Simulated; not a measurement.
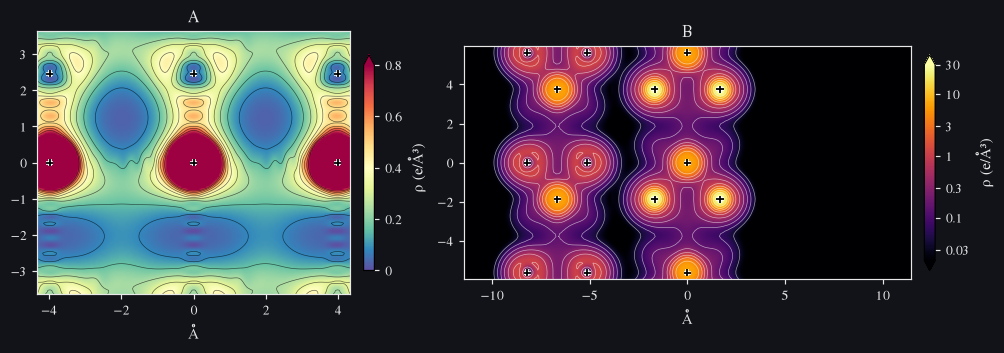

The valence electron density of 2 systems, each on a plane through atoms (crosses mark nuclei in the plane).

Theory: Kohn-Sham DFT of a periodic cell, r2SCAN, built-in PAW.

System 1: MoSeS, the (110) plane of the conventional cell. Space group P3m1; a structure from a database of computed crystals, not necessarily the ambient phase.

```
Mo Se S
1.0
     3.24899    0.00000    0.00000
    -1.62450    2.81371    0.00000
     0.00000    0.00000   22.19903
Mo Se S
2 2 2
Direct
  0.66667 0.33333 0.45088
  0.33333 0.66667 0.15098
  0.33333 0.66667 0.37527
  0.33333 0.66667 0.52645
  0.66667 0.33333 0.22006
  0.66667 0.33333 0.08196
```

System 2: SiGe, the (100) plane of the conventional cell. Space group P6₃mc; a structure from a database of computed crystals, not necessarily the ambient phase; computed pressure about −4 GPa in this cell.

```xyz
4
Lattice="3.9810 0.0000 0.0000 -1.9905 3.4477 0.0000 0.0000 0.0000 6.5773" Properties=species:S:1:pos:R:3 pbc="T T T"
Ge    0.0000    2.2985    0.0026
Ge    1.9905    1.1492    3.2912
Si    0.0000    2.2985    2.4639
Si    1.9905    1.1492    5.7526
```

### Which map belongs to which system?

Panel A is system 2, SiGe: the plane holds Ge and Si. Si–Ge (2.46 Å): ρ at the midpoint is about 0.53 e/Å³, with its minimum of 0.47 e/Å³ about 1.0 Å from Si. Panel B is system 1, MoSeS: the plane holds Mo, Se and S. Mo–S (2.42 Å): ρ at the midpoint is about 0.6 e/Å³.

Wall time of the runs: r2SCAN single point (4 atoms), 15 s; r2SCAN cell relaxation (6 atoms), 3.2 min. They ran on 2 threads of Arm Neoverse N1. Launch command: `dft run input.yaml --threads 2 --pin off --max-ram 5632MiB --backend cpu --events-out ev --progress --plain --runs-dir out`. This isn't a like-for-like benchmark. The hosts were shared, so the times are rough. The program was a development build.
